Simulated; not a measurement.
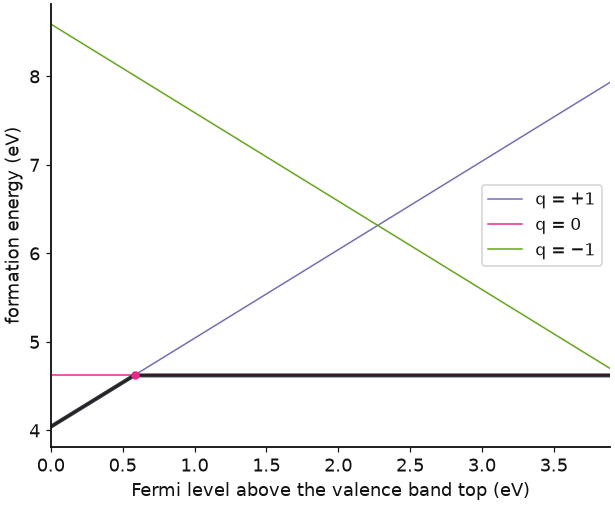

The picture above shows the formation energy of each charge state against the Fermi level for substitution (removed O, added S) in HfO₂. The thick line follows the lowest charge state; the axis spans the host's computed gap.

The given structure:
```yaml
crystal:
  lattice:
    - [4.83010, 0.00000, 0.00000]
    - [0.00000, 4.83010, 0.00000]
    - [0.00000, 0.00000, 3.20970]
  atoms:
    - { symbol: Hf, position: [0.00000, 0.00000, 0.00000] }
    - { symbol: Hf, position: [0.50000, 0.50000, 0.50000] }
    - { symbol: O, position: [0.19500, 0.80500, 0.50000] }
    - { symbol: O, position: [0.30500, 0.30500, 0.00000] }
    - { symbol: O, position: [0.69500, 0.69500, 0.00000] }
    - { symbol: O, position: [0.80500, 0.19500, 0.50000] }
```

How it was computed, with an electronic-structure code: charge states of a point defect in a periodic supercell, each relaxed, energies over the elements' standard states with the Fermi level at the host's valence band top, point-charge and potential alignment terms added, no band filling term, levels over that top; plane waves with PAW datasets; energies extrapolated to zero smearing. Level: PBEsol, allowed.

host atoms in supercell 24; wave cutoff 420 eV; k mesh 2×2×2; occupations Gaussian; smearing width 0.01 eV; k shift (0, 0, 0) (mesh steps); start displacement 0.05 Å; defect kind substitution; removed element O; added element S; defect place (0.195, 0.805, 0.5) (fraction of the host cell vector); host gap 3.894 eV; static dielectric xx yy zz (27.31, 27.31, 31.24).

Q: At which Fermi levels does the stable charge change?

A: The stable charge changes at 0.58 eV (+1/0) above the valence band top.

Q: Which charge is stable in p-type, intrinsic and n-type conditions?

A: Of the charges run, the lowest is +1 at the valence band top, 0 at mid-gap and 0 at the conduction band bottom, 3.89 eV higher.

Q: What is the formation energy at mid-gap?

A: With the Fermi level at mid-gap the formation energy is 4.6 eV against the elements' standard states.

Keep in mind: a crossing between the sampled k points may be missed; bands overlap; charged cell in a neutralising background; coarse k mesh; potential alignment in doubt; random start near the defect, other minima possible; small supercell; starting moments lost.

Wall-clock times with 24 atoms in the input: PBEsol single point, 3.3 s on 4 threads of AMD EPYC 9R45 (Zen 5); PBEsol relaxation (3 runs), 69 s to 2.9 min each on 4 threads of virtual AMD Turin (Zen 5). Launch command: `dft run input.yaml --threads 4 --pin off --max-ram 10240MiB --backend cpu --events-out ev --progress --plain --runs-dir out`. Each time covers all that its run computed. The machines were shared, so the times are rough. The program was a development build.
